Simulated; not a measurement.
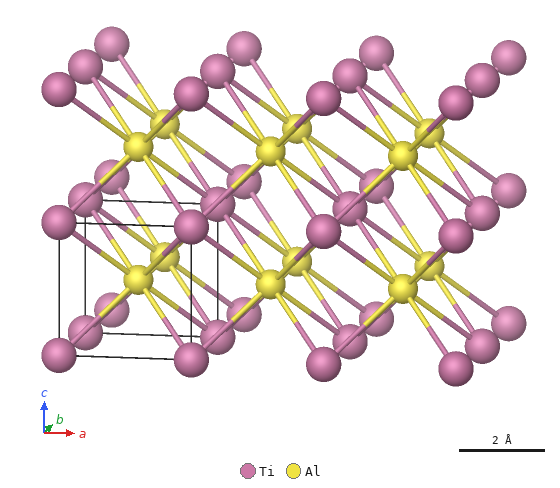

The starting point is a symmetric starting cell of TiAl. The picture is a ball-and-stick view of the cell of the calculation, repeated 3 × 2 × 2 with one cell outlined, seen slightly off an axis.

These are results of an electronic-structure code, DFT PBE, scalar-relativistic, plane waves, PAW, not measurements. Settings: plane-wave cutoff 420 eV; k-point mesh 12 × 12 × 12; occupations gaussian; smearing width 0.1 eV; no spin polarisation.

The variant: Atoms are displaced by 0.19 Å: Al 0.19 Å along +a, Ti 0.19 Å along −a. No relaxation follows. The starting cell wasn't computed here and needn't be at equilibrium, so the pressure needn't be due to the change alone.

**What does the calculation give for the changed structure?**

The pressure is 6.3 GPa (not all of it need come from the change, since the unchanged cell can be under pressure at this level too). The principal stresses (compression positive) are 1.6 GPa along a and 8.6 GPa across it. The largest forces, 2.3 eV/Å, act on Ti and Al; on the Ti atom it points along +a. The forces point straight back along the displacements (cosine −1.00). Some distances before and after: Al–Ti 2.753 → 2.555 to 2.985 Å. The space group (tolerance 0.01 Å) goes from Pm-3m (No. 221) to P4mm (No. 99).

Drawn alike, the variant:

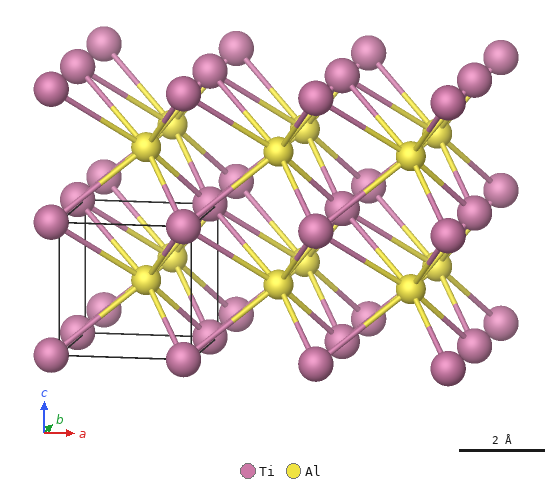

Cost: the PBE single point behind this (2 atoms in its input) took 8 s (wall time) on one thread (processor not recorded). Command: `dft run input.yaml --threads 1 --pin off --max-ram 1331MiB --backend cpu --events-out ev --progress --plain --runs-dir out`. The program was a development build.
